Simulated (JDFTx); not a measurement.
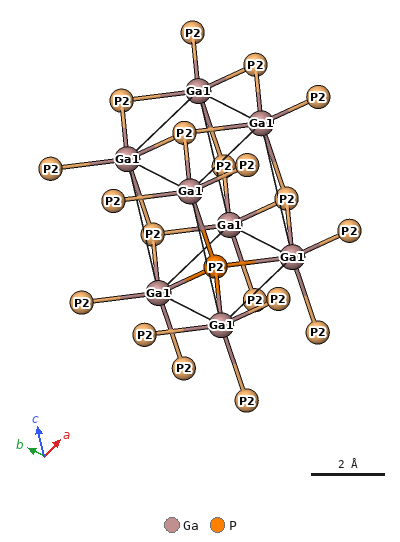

**Figure 1.** The structure as given in the input (ball-and-stick view of the reduced cell, seen slightly off an axis; neighbours outside the cell are drawn fainter; atoms are numbered from 1 in the order of the input).

# Run report: GaP, geometry relaxation

System: GaP (2 atoms in the cell).
Method: Kohn-Sham DFT of a periodic cell, PBEsol, PseudoDojo-SR-PBEsol-0.4.1-standard, no spin polarisation (JDFTx 1.7.0 (patched build)).

The structure derives from an entry of the Crystallography Open Database. It belongs to a series of runs on one base structure; here: relaxed cell strained by 0.01 in Voigt component 4.

Log:
```
*************** JDFTx 1.7.0 (patched build) ***************

Input parsed successfully to the following command list (including defaults):
[... the input with its defaults ...]

---------- Setting up symmetries ----------

Non-trivial transmission matrix:
[   1   0   0  ]
[  -1   1   0  ]
[   0  -1   1  ]
with reduced lattice vectors:
[     -5.139880      0.000000      5.139880  ]
[      5.139880     -5.114181      5.139880  ]
[      0.025699      5.114181      0.025699  ]

Found 8 point-group symmetries of the bravais lattice
Found 4 space-group symmetries with basis
Applied RMS atom displacement 7.30523e-08 bohrs to make symmetries exact.

---------- Initializing the Grid ----------
R =
[            0      5.13988      5.13988  ]
[      5.16558    0.0256994      5.13988  ]
[      5.16558      5.13988    0.0256994  ]
unit cell volume = 271.568
G =
[  -0.611219   0.608178   0.608178  ]
[   0.611219  -0.614291   0.614291  ]
[   0.611219   0.614291  -0.614291  ]
Minimum fftbox size, Smin = [  60  60  60  ]
Chosen fftbox size, S = [  60  60  60  ]

---------- Initializing tighter grid for wavefunction operations ----------
R =
[            0      5.13988      5.13988  ]
[      5.16558    0.0256994      5.13988  ]
[      5.16558      5.13988    0.0256994  ]
unit cell volume = 271.568
G =
[  -0.611219   0.608178   0.608178  ]
[   0.611219  -0.614291   0.614291  ]
[   0.611219   0.614291  -0.614291  ]
Minimum fftbox size, Smin = [  44  44  44  ]
Chosen fftbox size, S = [  48  48  48  ]

---------- Exchange Correlation functional ----------
Initalized PBEsol GGA exchange.
Initalized PBEsol GGA correlation.

---------- Setting up pseudopotentials ----------
Width of ionic core gaussian charges (only for fluid interactions / plotting) set to 0

Reading pseudopotential file 'pseudo/Ga.upf':
  'Ga' pseudopotential, 'PBESOL' functional
  Generated using ONCVPSP code by D. R. Hamann
  13 valence electrons, 3 orbitals, 6 projectors, 1001 radial grid points, with lMax = 2
    3D    l: 2   occupation: 10.0   eigenvalue: -0.704192
    4S    l: 0   occupation:  2.0   eigenvalue: -0.329374
    4P    l: 1   occupation:  1.0   eigenvalue: -0.094479
  Core radius for overlap checks: 1.84 bohrs.

Reading pseudopotential file 'pseudo/P.upf':
  'P' pseudopotential, 'PBESOL' functional
  Generated using ONCVPSP code by D. R. Hamann
  5 valence electrons, 2 orbitals, 6 projectors, 1001 radial grid points, with lMax = 2
    3S    l: 0   occupation:  2.0   eigenvalue: -0.511448
    3P    l: 1   occupation:  3.0   eigenvalue: -0.201377
  Core radius for overlap checks: 1.66 bohrs.

Initialized 2 species with 2 total atoms.

Folded 1 k-points by 6x6x6 to 216 k-points.

---------- Setting up k-points, bands, fillings ----------
Adding inversion symmetry to k-mesh for non-inversion-symmetric unit cell.
Reduced to 46 k-points under symmetry.
Computing the number of bands and number of electrons
Calculating initial fillings.
nElectrons:  18.000000   nBands: 15   nStates: 46

----- Setting up reduced wavefunction bases (one per k-point) -----
average nbasis = 3280.542 , ideal nbasis = 3281.422

---------- Setting up ewald sum ----------
Optimum gaussian width for ewald sums = 2.335077 bohr.
Real space sum over 1331 unit cells with max indices [  5  5  5  ]
Reciprocal space sum over 2197 terms with max indices [  6  6  6  ]

---------- Allocating electronic variables ----------
Initializing wave functions:  linear combination of atomic orbitals
Note: number of bands (15) exceeds available atomic orbitals (13)
Ga pseudo-atom occupations:   s ( 2 )  p ( 1 )  d ( 10 )
P pseudo-atom occupations:   s ( 2 )  p ( 3 )
	FillingsUpdate:  mu: +0.330495430  nElectrons: 18.000000
LCAOMinimize: Iter:   0  F: -73.7399305081485608  |grad|_K:  1.735e-03  alpha:  1.000e+00
	FillingsUpdate:  mu: +0.319135412  nElectrons: 18.000000
LCAOMinimize: Iter:   1  F: -73.7478398218860605  |grad|_K:  3.776e-05  alpha:  4.928e-01  linmin: -2.357e-01  cgtest:  6.507e-01
LCAOMinimize: Encountered beta<0, resetting CG.
	FillingsUpdate:  mu: +0.319023715  nElectrons: 18.000000
LCAOMinimize: Iter:   2  F: -73.7478447973520446  |grad|_K:  1.138e-05  alpha:  6.737e-01  linmin: -8.021e-04  cgtest:  1.181e-02
	FillingsUpdate:  mu: +0.319115002  nElectrons: 18.000000
LCAOMinimize: Iter:   3  F: -73.7478452445946004  |grad|_K:  6.087e-07  alpha:  6.661e-01  linmin: -1.327e-03  cgtest: -6.818e-02
	FillingsUpdate:  mu: +0.319112477  nElectrons: 18.000000
LCAOMinimize: Iter:   4  F: -73.7478452463765848  |grad|_K:  8.737e-08  alpha:  9.287e-01  linmin:  2.227e-04  cgtest: -8.967e-03
LCAOMinimize: Converged (|Delta F|<1.000000e-06 for 2 iters).

-------- Electronic minimization -----------
Will mix electronic density at each iteration.
	FillingsUpdate:  mu: +0.319112477  nElectrons: 18.000000
	FillingsUpdate:  mu: +0.302008893  nElectrons: 18.000000
SCF: Cycle:  0   F: -73.793476769499151   dF: -4.563e-02   |Residual|: 5.219e-02   |deigs|: 1.456e-01
	FillingsUpdate:  mu: +0.302976335  nElectrons: 18.000000
SCF: Cycle:  1   F: -73.794655642719775   dF: -1.179e-03   |Residual|: 2.941e-02   |deigs|: 8.241e-03
	FillingsUpdate:  mu: +0.306063998  nElectrons: 18.000000
SCF: Cycle:  2   F: -73.794877728098783   dF: -2.221e-04   |Residual|: 3.961e-03   |deigs|: 5.119e-03
	FillingsUpdate:  mu: +0.306221524  nElectrons: 18.000000
SCF: Cycle:  3   F: -73.794884105677795   dF: -6.378e-06   |Residual|: 1.836e-03   |deigs|: 7.794e-04
	FillingsUpdate:  mu: +0.306709087  nElectrons: 18.000000
SCF: Cycle:  4   F: -73.794886226006369   dF: -2.120e-06   |Residual|: 5.991e-04   |deigs|: 7.731e-04
	FillingsUpdate:  mu: +0.306681185  nElectrons: 18.000000
SCF: Cycle:  5   F: -73.794886578210367   dF: -3.522e-07   |Residual|: 2.807e-04   |deigs|: 2.882e-04
	FillingsUpdate:  mu: +0.306708448  nElectrons: 18.000000
SCF: Cycle:  6   F: -73.794886715750422   dF: -1.375e-07   |Residual|: 3.490e-05   |deigs|: 4.077e-04
	FillingsUpdate:  mu: +0.306705695  nElectrons: 18.000000
SCF: Cycle:  7   F: -73.794886750330647   dF: -3.458e-08   |Residual|: 2.532e-05   |deigs|: 2.366e-04
	FillingsUpdate:  mu: +0.306707455  nElectrons: 18.000000
SCF: Cycle:  8   F: -73.794886767331647   dF: -1.700e-08   |Residual|: 7.375e-06   |deigs|: 3.526e-04
	FillingsUpdate:  mu: +0.306707549  nElectrons: 18.000000
SCF: Cycle:  9   F: -73.794886771660714   dF: -4.329e-09   |Residual|: 5.395e-06   |deigs|: 1.658e-04
	FillingsUpdate:  mu: +0.306707813  nElectrons: 18.000000
SCF: Cycle: 10   F: -73.794886774279789   dF: -2.619e-09   |Residual|: 1.444e-06   |deigs|: 2.210e-04
	FillingsUpdate:  mu: +0.306707831  nElectrons: 18.000000
SCF: Cycle: 11   F: -73.794886774910367   dF: -6.306e-10   |Residual|: 8.714e-07   |deigs|: 1.131e-04
	FillingsUpdate:  mu: +0.306707868  nElectrons: 18.000000
SCF: Cycle: 12   F: -73.794886775328251   dF: -4.179e-10   |Residual|: 6.560e-07   |deigs|: 2.640e-04
	FillingsUpdate:  mu: +0.306707922  nElectrons: 18.000000
SCF: Cycle: 13   F: -73.794886775420593   dF: -9.234e-11   |Residual|: 2.129e-07   |deigs|: 1.589e-04
	FillingsUpdate:  mu: +0.306707915  nElectrons: 18.000000
SCF: Cycle: 14   F: -73.794886775483548   dF: -6.295e-11   |Residual|: 2.002e-07   |deigs|: 2.000e-04
SCF: Converged (|Delta E|<1.000000e-10 for 2 iters).

Setting wave functions to eigenvectors of Hamiltonian

# Stress tensor in Cartesian coordinates [Eh/a0^3]:
[ -9.57548e-08            0            0  ]
[            0 -2.40906e-07  3.05839e-05  ]
[            0  3.05839e-05 -2.40906e-07  ]

# Ionic positions in lattice coordinates:
ion Ga  -0.000000010000000   0.000000000000000   0.000000000000000 1
ion P   0.750000000000000   0.749999990000000   0.749999990000000 1

# Forces in Cartesian coordinates:
force Ga  -0.001485368557066   0.000000000000000  -0.000000000000000 1
force P   0.001485678491142   0.000000000000000  -0.000000000000000 1

# Energy components:
   Eewald =      -48.3331825061846914
       EH =       26.0427679974320689
     Eloc =      -66.4084532113895705
      Enl =      -37.0137030171938619
      Exc =      -22.7652547049776217
 Exc_core =        9.5067581725067321
       KE =       65.1761804949595955
-------------------------------------
     Etot =      -73.7948867748473560
       TS =        0.0000000006361910
-------------------------------------
        F =      -73.7948867754835476

IonicMinimize: Iter:   0  F: -73.794886775483548  |grad|_K:  8.577e-04

#--- Lowdin population analysis ---
# oxidation-state Ga +0.090
# oxidation-state P -0.046

-------- Electronic minimization -----------
Will mix electronic density at each iteration.
	FillingsUpdate:  mu: +0.306707915  nElectrons: 18.000000
	FillingsUpdate:  mu: +0.306715563  nElectrons: 18.000000
SCF: Cycle:  0   F: -73.794890620651643   dF: -7.823e-07   |Residual|: 2.229e-04   |deigs|: 1.292e-04
	FillingsUpdate:  mu: +0.306714919  nElectrons: 18.000000
SCF: Cycle:  1   F: -73.794890710337469   dF: -8.969e-08   |Residual|: 1.001e-04   |deigs|: 6.554e-05
	FillingsUpdate:  mu: +0.306714343  nElectrons: 18.000000
SCF: Cycle:  2   F: -73.794890728588584   dF: -1.825e-08   |Residual|: 3.051e-05   |deigs|: 5.899e-05
	FillingsUpdate:  mu: +0.306714110  nElectrons: 18.000000
SCF: Cycle:  3   F: -73.794890731317864   dF: -2.729e-09   |Residual|: 8.328e-06   |deigs|: 4.924e-05
	FillingsUpdate:  mu: +0.306714062  nElectrons: 18.000000
SCF: Cycle:  4   F: -73.794890732241782   dF: -9.239e-10   |Residual|: 4.398e-06   |deigs|: 8.739e-05
	FillingsUpdate:  mu: +0.306714038  nElectrons: 18.000000
SCF: Cycle:  5   F: -73.794890732494082   dF: -2.523e-10   |Residual|: 9.657e-07   |deigs|: 8.296e-05
	FillingsUpdate:  mu: +0.306714037  nElectrons: 18.000000
SCF: Cycle:  6   F: -73.794890732599455   dF: -1.054e-10   |Residual|: 6.759e-07   |deigs|: 1.148e-04
	FillingsUpdate:  mu: +0.306714033  nElectrons: 18.000000
SCF: Cycle:  7   F: -73.794890732628460   dF: -2.900e-11   |Residual|: 1.719e-07   |deigs|: 6.878e-05
	FillingsUpdate:  mu: +0.306714033  nElectrons: 18.000000
SCF: Cycle:  8   F: -73.794890732643580   dF: -1.512e-11   |Residual|: 2.588e-07   |deigs|: 8.470e-05
SCF: Converged (|Delta E|<1.000000e-10 for 2 iters).

Setting wave functions to eigenvectors of Hamiltonian

# Stress tensor in Cartesian coordinates [Eh/a0^3]:
[ -1.87561e-08            0            0  ]
[            0 -1.61195e-07  2.89583e-05  ]
[            0  2.89583e-05 -1.61195e-07  ]

# Ionic positions in lattice coordinates:
ion Ga   0.000144499553300  -0.000144509553298  -0.000144509553298 1
ion P   0.749855490446699   0.750144499553298   0.750144499553298 1

# Forces in Cartesian coordinates:
force Ga  -0.001177286811845  -0.000000000000000   0.000000000000000 1
force P   0.001177644684441   0.000000000000000  -0.000000000000000 1

# Energy components:
   Eewald =      -48.3333618901732862
       EH =       26.0426265631185423
     Eloc =      -66.4081181967850540
      Enl =      -37.0137278938839316
      Exc =      -22.7652478300518872
 Exc_core =        9.5067581722540790
       KE =       65.1761803435259992
-------------------------------------
     Etot =      -73.7948907319955367
       TS =        0.0000000006480395
-------------------------------------
        F =      -73.7948907326435801

IonicMinimize: Iter:   1  F: -73.794890732643580  |grad|_K:  6.798e-04  alpha:  1.000e+00  linmin: -1.000e+00

#--- Lowdin population analysis ---
# oxidation-state Ga +0.090
# oxidation-state P -0.046

-------- Electronic minimization -----------
Will mix electronic density at each iteration.
	FillingsUpdate:  mu: +0.306714033  nElectrons: 18.000000
	FillingsUpdate:  mu: +0.306789820  nElectrons: 18.000000
SCF: Cycle:  0   F: -73.794896279583028   dF: -1.191e-05   |Residual|: 8.593e-04   |deigs|: 1.351e-04
	FillingsUpdate:  mu: +0.306781860  nElectrons: 18.000000
SCF: Cycle:  1   F: -73.794897207963828   dF: -9.284e-07   |Residual|: 3.932e-04   |deigs|: 6.953e-05
	FillingsUpdate:  mu: +0.306774882  nElectrons: 18.000000
SCF: Cycle:  2   F: -73.794897410252091   dF: -2.023e-07   |Residual|: 1.028e-04   |deigs|: 3.739e-05
	FillingsUpdate:  mu: +0.306773546  nElectrons: 18.000000
SCF: Cycle:  3   F: -73.794897429993895   dF: -1.974e-08   |Residual|: 2.660e-05   |deigs|: 2.379e-05
	FillingsUpdate:  mu: +0.306773146  nElectrons: 18.000000
SCF: Cycle:  4   F: -73.794897437135077   dF: -7.141e-09   |Residual|: 1.462e-05   |deigs|: 4.557e-05
	FillingsUpdate:  mu: +0.306773177  nElectrons: 18.000000
SCF: Cycle:  5   F: -73.794897439048029   dF: -1.913e-09   |Residual|: 5.457e-06   |deigs|: 3.100e-05
	FillingsUpdate:  mu: +0.306773131  nElectrons: 18.000000
SCF: Cycle:  6   F: -73.794897439858417   dF: -8.104e-10   |Residual|: 2.414e-06   |deigs|: 4.792e-05
	FillingsUpdate:  mu: +0.306773164  nElectrons: 18.000000
SCF: Cycle:  7   F: -73.794897440058449   dF: -2.000e-10   |Residual|: 9.368e-07   |deigs|: 2.407e-05
	FillingsUpdate:  mu: +0.306773156  nElectrons: 18.000000
SCF: Cycle:  8   F: -73.794897440166707   dF: -1.083e-10   |Residual|: 7.845e-07   |deigs|: 1.896e-05
	FillingsUpdate:  mu: +0.306773156  nElectrons: 18.000000
SCF: Cycle:  9   F: -73.794897440192642   dF: -2.593e-11   |Residual|: 6.331e-07   |deigs|: 1.326e-05
	FillingsUpdate:  mu: +0.306773160  nElectrons: 18.000000
SCF: Cycle: 10   F: -73.794897440209212   dF: -1.657e-11   |Residual|: 2.224e-07   |deigs|: 2.789e-05
SCF: Converged (|Delta E|<1.000000e-10 for 2 iters).

Setting wave functions to eigenvectors of Hamiltonian

# Stress tensor in Cartesian coordinates [Eh/a0^3]:
[  2.83189e-07            0            0  ]
[            0  6.79103e-08  2.27634e-05  ]
[            0  2.27634e-05  6.79103e-08  ]

# Ionic positions in lattice coordinates:
ion Ga   0.000696847400258  -0.000696857400244  -0.000696857400244 1
ion P   0.749303142599742   0.750696847400244   0.750696847400244 1

# Forces in Cartesian coordinates:
force Ga  -0.000000739120938   0.000000000000000  -0.000000000000000 1
force P   0.000002796893371   0.000000000000000  -0.000000000000000 1

# Energy components:
   Eewald =      -48.3339659517864888
       EH =       26.0421175257286670
     Eloc =      -66.4069555533642131
      Enl =      -37.0138095232955777
      Exc =      -22.7652236546992874
 Exc_core =        9.5067581704572319
       KE =       65.1761815474648074
-------------------------------------
     Etot =      -73.7948974394948607
       TS =        0.0000000007143561
-------------------------------------
        F =      -73.7948974402092119

IonicMinimize: Iter:   2  F: -73.794897440209212  |grad|_K:  1.021e-06  alpha:  1.000e+00  linmin: -8.643e-01
IonicMinimize: Converged (|grad|_K<2.000000e-05).

#--- Lowdin population analysis ---
# oxidation-state Ga +0.090
# oxidation-state P -0.046

Dumping 'run.eigStats' ...
	eMin: -0.261183 at state 41 ( [ +0.500000 +0.000000 +0.500000 ] spin 0 )
	HOMO: +0.280956 at state 0 ( [ +0.000000 +0.000000 +0.000000 ] spin 0 )
	mu  : +0.306773
	LUMO: +0.333660 at state 12 ( [ +0.000000 +0.500000 +0.500000 ] spin 0 )
	eMax: +0.738204 at state 33 ( [ +0.333333 +0.166667 -0.333333 ] spin 0 )
	HOMO-LUMO gap: +0.052704
	Optical gap  : +0.063898 at state 0 ( [ +0.000000 +0.000000 +0.000000 ] spin 0 )
Done!
```

Trajectory as extended XYZ (Å, eV, eV/Å), 3 frames, from step=0 to step=2:
```
2
Lattice="0.0000 2.7335 2.7335 2.7199 0.0136 2.7199 2.7199 2.7199 0.0136" Properties=species:S:1:pos:R:3:forces:R:3 step=0 energy=-2008.06117
Ga    0.0000    0.0000    0.0000   -0.0764   0.0000   0.0000
P     4.0799    4.1003    4.1003    0.0764   0.0000   0.0000
2
Lattice="0.0000 2.7335 2.7335 2.7199 0.0136 2.7199 2.7199 2.7199 0.0136" Properties=species:S:1:pos:R:3:forces:R:3 step=1 energy=-2008.06127
Ga   -0.0008    0.0000    0.0000   -0.0605   0.0000   0.0000
P     4.0806    4.1003    4.1003    0.0606   0.0000   0.0000
2
Lattice="0.0000 2.7335 2.7335 2.7199 0.0136 2.7199 2.7199 2.7199 0.0136" Properties=species:S:1:pos:R:3:forces:R:3 step=2 energy=-2008.06146
Ga   -0.0038    0.0000    0.0000    0.0000   0.0000   0.0000
P     4.0837    4.1003    4.1003    0.0001   0.0000   0.0000
```

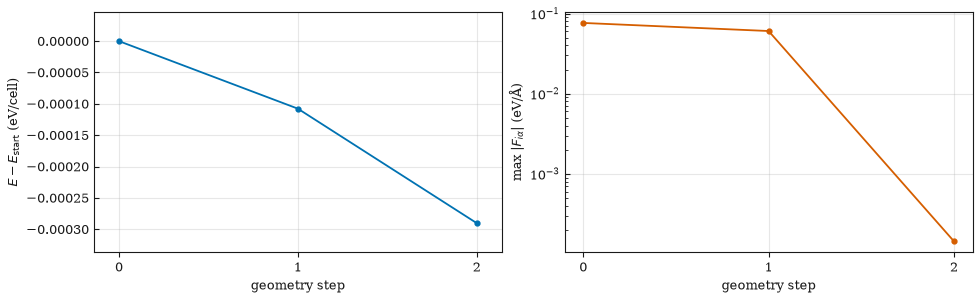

**Figure 2.** Progress of the relaxation, step by step (steps are counted from 0). No atom moves by more than 0.005 Å. The lattice vectors keep their values. Among the contacts that change: Ga1–P2 2.348 → 2.352 Å. The space group stays Imm2 (No. 44). After 2 geometry steps the energy has fallen by 0.3 meV per cell of the calculation. Largest force component: 0.076 eV/Å at the start, 0.00014 eV/Å at the end. (Atoms are counted from 1 in the order of the input.)

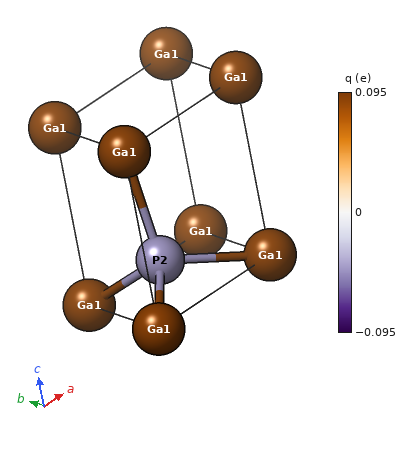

**Figure 3.** Löwdin charges, as the colour of each atom (ball-and-stick view of the reduced cell, seen slightly off an axis; atoms are numbered from 1 in the order of the input). By element: Ga +0.09 and P −0.05 e.

The run was set up as follows.

The input:
```
lattice \
    0.0000000000     5.1398799948     5.1398799948 \
    5.1655793947     0.0256994000     5.1398799948 \
    5.1655793947     5.1398799948     0.0256994000
coords-type Lattice
ion Ga     0.0000000000     0.0000000000     0.0000000000 1
ion P      0.7499999900     0.7499999900     0.7499999900 1

ion-species pseudo/Ga.upf
ion-species pseudo/P.upf
elec-cutoff 40 320
elec-ex-corr gga-PBEsol
kpoint-folding 6 6 6
elec-smearing Fermi 0.0018374661
elec-n-bands 15
electronic-SCF nIterations 100 energyDiffThreshold 1e-10
electronic-minimize nIterations 30 energyDiffThreshold 1e-7
forces-output-coords Cartesian
ionic-minimize nIterations 20 energyDiffThreshold 1e-8 knormThreshold 2e-5

dump-name run.$VAR
dump End Ecomponents EigStats BandEigs Kpoints Forces Stress ElecDensity Dtot KEdensity
```

Command:
```bash
jdftx -c 1 -i GaP.in -o GaP.out
```

Results in brief:

- outcome: converged
- space group (tolerance 0.01 Å): Imm2 (44)
- electrons treated: 18
- free energy: −2008.0615 eV
- gap on the k-point mesh: 1.43 eV
- pressure: 0.00 GPa
- final volume: 40.24 Å³
- largest force (length of the vector) at the end: under 0.001 eV/Å
- final cell: a = 3.866 Å, b = 3.847 Å, c = 3.847 Å, α = 59.67°, β = 59.83°, γ = 59.83°
- hardware: 1 thread of Intel Xeon @ 2.50GHz (Skylake/Cascade Lake), 16 GiB of memory available, shared host
- wall time: 5.2 min
- peak memory: 0.19 GiB
